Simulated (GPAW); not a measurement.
# SnO2 (P1) in GPAW: further runs

One crystal, SnO2, is run at these levels: PBE; tasks: dielectric tensor.

Everything below comes from runs of GPAW 26.7.0. Logs are shortened: lines on timing, memory, paths and dates and some standing lists are left out, and cuts for length are marked. The log counts tension as positive stress, the text compression.

## Step 1: The cell of the first run

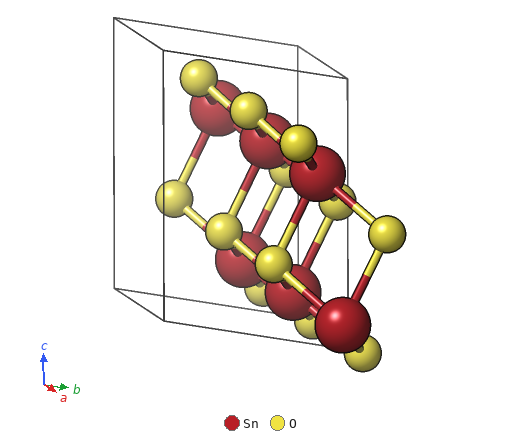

The structure, seen slightly off an axis (tin red, oxygen yellow).

The cell comes from a database or a generator and needn't be the stable form of this composition.

## Step 2: Dielectric tensor, PBE (cell sheared at random, sigma 0.06, atoms nudged by 0.01 Å)

run.py

```python
import numpy as np
from ase import Atoms
from ase.dft.bandgap import bandgap
from ase.io import write
from gpaw import GPAW, PW
from gpaw.response.df import DielectricFunction

atoms = Atoms(['Sn', 'Sn', 'O', 'O', 'O', 'O'],
              cell=[[3.29794662, 0.01365557, -0.04170346],
                    [-1.7069329, 1.09523883, 4.58032633],
                    [-0.02482828, -5.63990898, -0.19686342]],
              scaled_positions=[[0.25060783, 0.49821424, 0.74782988],
                                [0.74958771, 0.49903182, 0.24902442],
                                [0.85743066, 0.71230277, 0.61986012],
                                [0.35317266, 0.71407192, 0.12004968],
                                [0.64636825, 0.28800335, 0.88472574],
                                [0.14283289, 0.2883759, 0.37851017]],
              pbc=True)

calc = GPAW(mode=PW(650),
            xc='PBE',
            kpts={'size': (5, 4, 3), 'gamma': True},
            occupations={'name': 'fermi-dirac', 'width': 0.001},
            nbands=43,
            convergence={'density': 1e-06},
            maxiter=150,
            txt='gpaw.txt')
atoms.calc = calc
energy = atoms.get_potential_energy()
calc.write('gs.gpw')
write('result.traj', atoms)
print(f'Energy: {energy:.6f} eV')
print('Fermi level:', round(calc.get_fermi_level(), 4), 'eV')
print(f'Gap: {bandgap(calc)[0]:.4f} eV, direct: {bandgap(calc, direct=True)[0]:.4f} eV')

for size in [(5, 3, 3)]:
    name = 'x'.join(str(n) for n in size)
    dense = calc.fixed_density(kpts={'size': size, 'gamma': True},
                               nbands=80, convergence={'bands': 74, 'eigenstates': 1e-7},
                               update_fermi_level=True, txt=f'dense-{name}.txt')
    dense.write(f'{name}.gpw', mode='all')
    df = DielectricFunction(f'{name}.gpw', frequencies=np.array([0.0]), hilbert=False, eta=0.001,
                            ecut=80, nbands=74, intraband=False, txt=f'df-{name}.txt')
    for xc in ['RPA']:
        for direction in ['x', 'y', 'z', [0, 1, 1], [1, 0, 1], [1, 1, 0]]:
            e0, e = df.get_macroscopic_dielectric_constant(xc=xc, direction=direction)
            print(f'{name} {xc} {direction}: {e0:.4f} without, {e:.4f} with local fields')
```

Potentials or basis: GPAW PAW data sets (gpaw-data 1.2.1), pw.

Run with:

```console
> OMP_NUM_THREADS=1 python run.py
```

gpaw.txt:

```text
__  _  _
 | _ |_)|_||  |
 |__||  | ||/\| - 26.7.0

Input parameters:
  mode=PW(ecut=650.0),
  convergence={'density': 1e-06},
  kpts=MonkhorstPack(size=(5, 4, 3), gamma=True),
  maxiter=150,
  nbands=43,
  occupations=Occupations(name='fermi-dirac', width=0.001),
  xc=XC(name='PBE')

Diagonalizing LCAO Hamiltonian
Converting LCAO to pw mode

          O

            OSn
        Sn

           O

Atoms  # Å, Bohr magnetons
|   | symbol |         x |         y |        z |    initial magnetic moments |
|---|--------|-----------|-----------|----------|-----------------------------|
| 0 |     Sn | -0.042494 | -3.668607 | 2.124312 | ( 0.0000,  0.0000,  0.0000) |
| 1 |     Sn |  1.614104 | -0.847680 | 2.205444 | ( 0.0000,  0.0000,  0.0000) |
| 2 |      O |  1.596517 | -2.704104 | 3.104794 | ( 0.0000,  0.0000,  0.0000) |
| 3 |      O | -0.057109 |  0.109833 | 3.232321 | ( 0.0000,  0.0000,  0.0000) |
| 4 |      O |  1.618119 | -4.665514 | 1.118023 | ( 0.0000,  0.0000,  0.0000) |
| 5 |      O | -0.030581 | -1.816972 | 1.240384 | ( 0.0000,  0.0000,  0.0000) |

Unit cell  # Å
| periodic |         x |         y |         z |  lengths |     angles |
|----------|-----------|-----------|-----------|----------|------------|
|      yes |  3.297947 |  0.013656 | -0.041703 | 3.298239 | 104.412780 |
|      yes | -1.706933 |  1.095239 |  4.580326 | 5.009247 |  90.463858 |
|      yes | -0.024828 | -5.639909 | -0.196863 | 5.643398 | 110.571896 |

Number of symmetries: 1
Symmetry operations  # r_c * U_cc + t_c -> r_c
|   | kind |            matrix            |
|---|------|------------------------------|
| 0 |  E   |  1, 0, 0,  0, 1, 0,  0, 0, 1 |

BZ-sampling:
  Number of BZ points: 60
  Number of IBZ points: 31

  Monkhorst-Pack size: [5, 4, 3]
  Monkhorst-Pack shift: [0.0, 0.125, 0.0]

K-points  # in reciprocal-cell coordinates
|     |                                coordinates |     weight |
|-----|--------------------------------------------|------------|
|   0 | (  0.00000000,   0.00000000,   0.00000000) | 0.01666667 |
|   1 | (  0.00000000,   0.00000000,   0.33333333) | 0.03333333 |
|   2 | (  0.00000000,   0.25000000,  -0.33333333) | 0.03333333 |
|   3 | (  0.00000000,   0.25000000,   0.00000000) | 0.03333333 |
|   4 | (  0.00000000,   0.25000000,   0.33333333) | 0.03333333 |
|   5 | (  0.00000000,   0.50000000,   0.00000000) | 0.01666667 |
|   6 | (  0.00000000,   0.50000000,   0.33333333) | 0.03333333 |
|   7 | (  0.20000000,  -0.25000000,  -0.33333333) | 0.03333333 |
|   8 | (  0.20000000,  -0.25000000,   0.00000000) | 0.03333333 |
|   9 | (  0.20000000,  -0.25000000,   0.33333333) | 0.03333333 |
| ... |                                            |            |
|  30 | (  0.40000000,   0.50000000,   0.33333333) | 0.03333333 |

Plane wave coefficients: 3181
Cutoff: 650.0 eV

Spin-components: 1 (collinear spins)
Bands:           43
Projectors:      32
Spin-degeneracy: 2
Datatype:        complex128

Parallelization:
  kpt:    1
  domain: 1
  band:   1

Density:
  Valence electrons: 52.0
  Components: 1
  Grid points: [20 30 35]
  Charge: 0.0  # |e|

Potential:
  Grid points: [20 30 35]

species:
  Sn:
    name:    Tin
    Z:       50.0
    valence: 14
    core:    36
    charge:  0.0  # [|e|]
    compensation charges:
      type: gauss
      rc: 0.38  # [Å]
      lmax: 2
    cutoffs:
      filter: 2.23  # [Å]
      core: 2.35  # [Å]
    projectors
    | kind |    occ | energy [eV] | rcut [Å] |
    |------|--------|-------------|----------|
    |   5s |  2.000 |     -10.538 |    1.201 |
    |   5p |  2.000 |      -3.696 |    1.270 |
    |   4d | 10.000 |     -25.845 |    1.185 |
    |    s |        |      16.674 |    1.201 |
    |    p |        |      23.515 |    1.270 |
    |    d |        |       1.367 |    1.185 |

    Using partial waves for Sn as LCAO basis

  O:
    name:    Oxygen
    Z:       8.0
    valence: 6
    core:    2
    charge:  0.0  # [|e|]
    compensation charges:
      type: gauss
      rc: 0.21  # [Å]
      lmax: 2
    cutoffs:
      filter: 1.17  # [Å]
      core: 0.83  # [Å]
    projectors
    | kind |    occ | energy [eV] | rcut [Å] |
    |------|--------|-------------|----------|
    |   2s |  2.000 |     -23.961 |    0.688 |
    |   2p |  4.000 |      -9.029 |    0.598 |
    |    s |        |       3.251 |    0.688 |
    |    p |        |      18.182 |    0.598 |
    |    d |        |       0.000 |    0.619 |

    Using partial waves for O as LCAO basis

Reference energy: -344184.795819  # eV

eigensolver:
  PPCG
  Converge bands: occupied
  niter=2

density mixing:
  MSR1-Mixer
  Pratt-step length: 0.05
  Maximum mixing coefficient: 0.75
  Old densities: 10
  SVD Regularization: 0.005
  Good broyden scale: 1.0
  Trust region scale: 1.0
  Backstep threshold: 4.0
  History deletion threshold: 6.0
  Fourier metric: weight=20.0, sigma=0.015

occupation numbers:
  Fermi-Dirac:
    width: 0.0010  # eV

poisson solver:
  ecut: 5200.0  # eV

xc functional:
  name: PBE with 2 nearest neighbor stencil

convergence criteria:
- Maximum integral of absolute [dens]ity change: 1e-06 electrons / valence electron
- Maximum [total energy] change in last 3 cyles: 0.0005 eV / valence electron
- Maximum integral of absolute [eigenst]ate change: 4e-08 eV^2 / valence electron
maximum number of iterations: 150

SCF iterations
|iter     | |      energy | eigst |  dens |
|---------|-|-------------|-------|-------|
|iter:   1| |  -43.222195 | +0.44 |       |
|iter:   2| |  -41.749014 | -1.29 | -0.87 |
|iter:   3| |  -37.669292 | -0.79 | -0.93 |
|iter:   4| |  -37.623259 | -2.57 | -1.47 |
|iter:   5| |  -37.627965 | -3.23 | -1.77 |
|iter:   6| |  -37.628498c| -4.37 | -2.78 |
|iter:   7| |  -37.628489c| -4.84 | -3.12 |
|iter:   8| |  -37.628453c| -5.58 | -3.28 |
|iter:   9| |  -37.628458c| -6.64 | -3.92 |
|iter:  10| |  -37.628458c| -7.49c| -4.46 |
|iter:  11| |  -37.628458c| -7.77c| -4.84 |
|iter:  12| |  -37.628458c| -8.05c| -5.19 |
|iter:  13| |  -37.628458c| -8.55c| -5.75 |
|iter:  14| |  -37.628458c| -9.19c| -6.19c|

Converged in 14 steps
Energy contributions relative to reference atoms: (reference = -344184.795819)

Energy contributions:
  Kinetic:          58.535578
  Coulomb:         -53.404284
  Zero:              0.204780
  External:          0.000000
  Xc:              -42.964532
  Entropy:          -0.000000
  Spinorbit:         0.000000
  ----------------------------
  Free energy:     -37.628458
  Extrapolated:    -37.628458

dipole moment: (0.026524, -0.164244, -0.032326)  # |e|*Ang

Fermi level: 3.951
Eigenvalues  # (at kpt = [0.000, 0.000, 0.000])
| band index |      eig [eV] | occ [0-2] |
|------------|---------------|-----------|
|          0 |       -16.868 |     2.000 |
|        ... |               |           |
|         18 |         2.076 |     2.000 |
|         19 |         2.186 |     2.000 |
|         20 |         2.602 |     2.000 |
|         21 |         2.679 |     2.000 |
|         22 |         2.790 |     2.000 |
|         23 |         3.030 |     2.000 |
[... 8 lines left out ...]
|         32 |        15.059 |     0.000 |
|         33 |        15.848 |     0.000 |
|        ... |               |           |
|         42 |        22.388 |     0.000 |

Gap: 1.517 eV
Transition (v -> c):
  (s=0, k=12, n=25, [0.20, 0.00, 0.33]) -> (s=0, k=0, n=26, [0.00, 0.00, 0.00])
Direct/indirect transitions are different
Direct gap: 1.709 eV
Transition at: (s=0, k=0, n=25, [0.00, 0.00, 0.00])
# Writing to gs.gpw (mode='')
```

df-5x3x3.txt:

```text
FrequencyGridDescriptor(from 0.000 to 0.000 eV, 1 points)
FrequencyGridDescriptor(from 0.000 to 0.000 eV, 1 points)

Calculating chi0 body with:
    Ground state adapter containing:
    Number of spins: 1
    Number of kpoints: 45
    Number of irreducible kpoints: 23
    Number of completely occupied states: 26
    Number of partially occupied states: 26

    Linear response parametrization:
    q_c: [0.0, 0.0, 0.0]
    Number of frequency points: 1
    Planewave cutoff: 80.0
    Number of bands: 74
    Number of planewaves: 135
    Broadening (eta): 0.001

Integrating chi0 body.

Symmetries of q_c:
    Direct symmetries (Uq -> q): 1
    Indirect symmetries (TUq -> q): 1
In total 2 allowed symmetries.

Integral kind: response function

Calculating chi0 optical extensions with:
    Ground state adapter containing:
    Number of spins: 1
    Number of kpoints: 45
    Number of irreducible kpoints: 23
    Number of completely occupied states: 26
    Number of partially occupied states: 26

    Linear response parametrization:
    Number of frequency points: 1
    Planewave cutoff: 80.0
    Number of bands: 74
    Number of planewaves: 135
    Broadening (eta): 0.001
Integrating chi0 head and wings.

Symmetries of q_c:
    Direct symmetries (Uq -> q): 1
    Indirect symmetries (TUq -> q): 1
In total 2 allowed symmetries.

Integral kind: response function wings

Finished calculating chi0
```

Wall time 5.1 min (1 thread of Arm Neoverse V1, shared host); peak memory 0.55 GiB.

What came out:

```
Free energy                             : -37.6285 eV
Band gap on the k mesh                  : 1.52 eV
Electronic dielectric tensor (diagonal) : 4.58, 4.52, 3.20
```

Electronic dielectric tensor:
```
 4.58  0.00 -0.01
 0.00  4.52  0.08
-0.01  0.08  3.20
```

Caveat: the k mesh is coarse (spacing up to 0.46 Å⁻¹), so the values aren't converged; the long-wavelength limit can be off by a per cent or two; spin-orbit coupling is left out, which moves the levels of the heavy elements; an odd mesh through Γ misses points on the zone boundary, where band edges often lie.

## Step 3: Dielectric tensor, PBE (cell sheared at random, sigma 0.06, atoms nudged by 0.01 Å)

run.py: that of step 2 with these lines changed.

```diff
@@ -10,3 +10,3 @@
                     [-1.7069329, 1.09523883, 4.58032633],
-                    [-0.02482828, -5.63990898, -0.19686342]],
+                    [-0.02424022, -5.72160443, -0.17710941]],
               scaled_positions=[[0.25060783, 0.49821424, 0.74782988],
```

Potentials or basis: GPAW PAW data sets (gpaw-data 1.2.1), pw.

Run with:

```console
> OMP_NUM_THREADS=1 python run.py
```

gpaw.txt:

```text
__  _  _
 | _ |_)|_||  |
 |__||  | ||/\| - 26.7.0

Input parameters:
  mode=PW(ecut=650.0),
  convergence={'density': 1e-06},
  kpts=MonkhorstPack(size=(5, 4, 3), gamma=True),
  maxiter=150,
  nbands=43,
  occupations=Occupations(name='fermi-dirac', width=0.001),
  xc=XC(name='PBE')

Diagonalizing LCAO Hamiltonian
Converting LCAO to pw mode

          O

            OSn

        Sn

           O

Atoms  # Å, Bohr magnetons
|   | symbol |         x |         y |        z |    initial magnetic moments |
|---|--------|-----------|-----------|----------|-----------------------------|
| 0 |     Sn | -0.042055 | -3.729701 | 2.139085 | ( 0.0000,  0.0000,  0.0000) |
| 1 |     Sn |  1.614250 | -0.868024 | 2.210364 | ( 0.0000,  0.0000,  0.0000) |
| 2 |      O |  1.596882 | -2.754744 | 3.117038 | ( 0.0000,  0.0000,  0.0000) |
| 3 |      O | -0.057038 |  0.100025 | 3.234692 | ( 0.0000,  0.0000,  0.0000) |
| 4 |      O |  1.618640 | -4.737792 | 1.135500 | ( 0.0000,  0.0000,  0.0000) |
| 5 |      O | -0.030358 | -1.847895 | 1.247861 | ( 0.0000,  0.0000,  0.0000) |

Unit cell  # Å
| periodic |         x |         y |         z |  lengths |     angles |
|----------|-----------|-----------|-----------|----------|------------|
|      yes |  3.297947 |  0.013656 | -0.041703 | 3.298239 | 104.204529 |
|      yes | -1.706933 |  1.095239 |  4.580326 | 5.009247 |  90.457295 |
|      yes | -0.024240 | -5.721604 | -0.177109 | 5.724396 | 110.571896 |

Number of symmetries: 1
Symmetry operations  # r_c * U_cc + t_c -> r_c
|   | kind |            matrix            |
|---|------|------------------------------|
| 0 |  E   |  1, 0, 0,  0, 1, 0,  0, 0, 1 |

BZ-sampling:
  Number of BZ points: 60
  Number of IBZ points: 31

  Monkhorst-Pack size: [5, 4, 3]
  Monkhorst-Pack shift: [0.0, 0.125, 0.0]

K-points  # in reciprocal-cell coordinates
|     |                                coordinates |     weight |
|-----|--------------------------------------------|------------|
|   0 | (  0.00000000,   0.00000000,   0.00000000) | 0.01666667 |
|   1 | (  0.00000000,   0.00000000,   0.33333333) | 0.03333333 |
|   2 | (  0.00000000,   0.25000000,  -0.33333333) | 0.03333333 |
|   3 | (  0.00000000,   0.25000000,   0.00000000) | 0.03333333 |
|   4 | (  0.00000000,   0.25000000,   0.33333333) | 0.03333333 |
|   5 | (  0.00000000,   0.50000000,   0.00000000) | 0.01666667 |
|   6 | (  0.00000000,   0.50000000,   0.33333333) | 0.03333333 |
|   7 | (  0.20000000,  -0.25000000,  -0.33333333) | 0.03333333 |
|   8 | (  0.20000000,  -0.25000000,   0.00000000) | 0.03333333 |
|   9 | (  0.20000000,  -0.25000000,   0.33333333) | 0.03333333 |
| ... |                                            |            |
|  30 | (  0.40000000,   0.50000000,   0.33333333) | 0.03333333 |

Plane wave coefficients: 3228
Cutoff: 650.0 eV

Spin-components: 1 (collinear spins)
Bands:           43
Projectors:      32
Spin-degeneracy: 2
Datatype:        complex128

Parallelization:
  kpt:    1
  domain: 1
  band:   1

Density:
  Valence electrons: 52.0
  Components: 1
  Grid points: [20 30 35]
  Charge: 0.0  # |e|

Potential:
  Grid points: [20 30 35]

species:
  Sn:
    name:    Tin
    Z:       50.0
    valence: 14
    core:    36
    charge:  0.0  # [|e|]
    compensation charges:
      type: gauss
      rc: 0.38  # [Å]
      lmax: 2
    cutoffs:
      filter: 2.23  # [Å]
      core: 2.35  # [Å]
    projectors
    | kind |    occ | energy [eV] | rcut [Å] |
    |------|--------|-------------|----------|
    |   5s |  2.000 |     -10.538 |    1.201 |
    |   5p |  2.000 |      -3.696 |    1.270 |
    |   4d | 10.000 |     -25.845 |    1.185 |
    |    s |        |      16.674 |    1.201 |
    |    p |        |      23.515 |    1.270 |
    |    d |        |       1.367 |    1.185 |

    Using partial waves for Sn as LCAO basis

  O:
    name:    Oxygen
    Z:       8.0
    valence: 6
    core:    2
    charge:  0.0  # [|e|]
    compensation charges:
      type: gauss
      rc: 0.21  # [Å]
      lmax: 2
    cutoffs:
      filter: 1.17  # [Å]
      core: 0.83  # [Å]
    projectors
    | kind |    occ | energy [eV] | rcut [Å] |
    |------|--------|-------------|----------|
    |   2s |  2.000 |     -23.961 |    0.688 |
    |   2p |  4.000 |      -9.029 |    0.598 |
    |    s |        |       3.251 |    0.688 |
    |    p |        |      18.182 |    0.598 |
    |    d |        |       0.000 |    0.619 |

    Using partial waves for O as LCAO basis

Reference energy: -344184.795819  # eV

eigensolver:
  PPCG
  Converge bands: occupied
  niter=2

density mixing:
  MSR1-Mixer
  Pratt-step length: 0.05
  Maximum mixing coefficient: 0.75
  Old densities: 10
  SVD Regularization: 0.005
  Good broyden scale: 1.0
  Trust region scale: 1.0
  Backstep threshold: 4.0
  History deletion threshold: 6.0
  Fourier metric: weight=20.0, sigma=0.015

occupation numbers:
  Fermi-Dirac:
    width: 0.0010  # eV

poisson solver:
  ecut: 5200.0  # eV

xc functional:
  name: PBE with 2 nearest neighbor stencil

convergence criteria:
- Maximum integral of absolute [dens]ity change: 1e-06 electrons / valence electron
- Maximum [total energy] change in last 3 cyles: 0.0005 eV / valence electron
- Maximum integral of absolute [eigenst]ate change: 4e-08 eV^2 / valence electron
maximum number of iterations: 150

SCF iterations
|iter     | |      energy | eigst |  dens |
|---------|-|-------------|-------|-------|
|iter:   1| |  -43.191078 | +0.43 |       |
|iter:   2| |  -41.705626 | -1.30 | -0.87 |
|iter:   3| |  -37.663076 | -0.81 | -0.93 |
|iter:   4| |  -37.617148 | -2.56 | -1.46 |
|iter:   5| |  -37.622221 | -3.22 | -1.76 |
|iter:   6| |  -37.622643c| -3.92 | -2.68 |
|iter:   7| |  -37.621999c| -4.57 | -2.86 |
|iter:   8| |  -37.622073c| -5.62 | -3.27 |
|iter:   9| |  -37.622068c| -6.29 | -3.77 |
|iter:  10| |  -37.622069c| -7.26 | -4.20 |
|iter:  11| |  -37.622070c| -7.72c| -4.85 |
|iter:  12| |  -37.622070c| -7.98c| -5.13 |
|iter:  13| |  -37.622070c| -8.26c| -5.35 |
|iter:  14| |  -37.622070c| -8.74c| -6.35c|

Converged in 14 steps
Energy contributions relative to reference atoms: (reference = -344184.795819)

Energy contributions:
  Kinetic:          52.428050
  Coulomb:         -48.477451
  Zero:              0.236306
  External:          0.000000
  Xc:              -41.808974
  Entropy:          -0.000000
  Spinorbit:         0.000000
  ----------------------------
  Free energy:     -37.622070
  Extrapolated:    -37.622070

dipole moment: (0.026592, -0.163628, -0.031504)  # |e|*Ang

Fermi level: 3.812
Eigenvalues  # (at kpt = [0.000, 0.000, 0.000])
| band index |      eig [eV] | occ [0-2] |
|------------|---------------|-----------|
|          0 |       -16.964 |     2.000 |
|        ... |               |           |
|         18 |         1.963 |     2.000 |
|         19 |         2.095 |     2.000 |
|         20 |         2.480 |     2.000 |
|         21 |         2.540 |     2.000 |
|         22 |         2.606 |     2.000 |
|         23 |         2.914 |     2.000 |
[... 8 lines left out ...]
|         32 |        14.548 |     0.000 |
|         33 |        15.579 |     0.000 |
|        ... |               |           |
|         42 |        22.162 |     0.000 |

Gap: 1.354 eV
Transition (v -> c):
  (s=0, k=12, n=25, [0.20, 0.00, 0.33]) -> (s=0, k=0, n=26, [0.00, 0.00, 0.00])
Direct/indirect transitions are different
Direct gap: 1.521 eV
Transition at: (s=0, k=0, n=25, [0.00, 0.00, 0.00])
# Writing to gs.gpw (mode='')
```

Run time: 5.3 min. Hardware: 1 thread of Arm Neoverse V1, shared host; peak memory 0.56 GiB.

Results:

| Quantity | Value |
| --- | --- |
| Free energy | -37.6221 eV |
| Band gap on the k mesh | 1.35 eV |
| Electronic dielectric tensor (diagonal) | 4.72, 4.65, 3.40 |

Electronic dielectric tensor:
```
 4.72 -0.01  0.00
-0.01  4.65  0.05
 0.00  0.05  3.40
```

Caveat: the k mesh is coarse (spacing up to 0.46 Å⁻¹), so the values aren't converged; the long-wavelength limit can be off by a per cent or two; spin-orbit coupling is left out, which moves the levels of the heavy elements; an odd mesh through Γ misses points on the zone boundary, where band edges often lie.

(Part 1 of 2 ends here.)
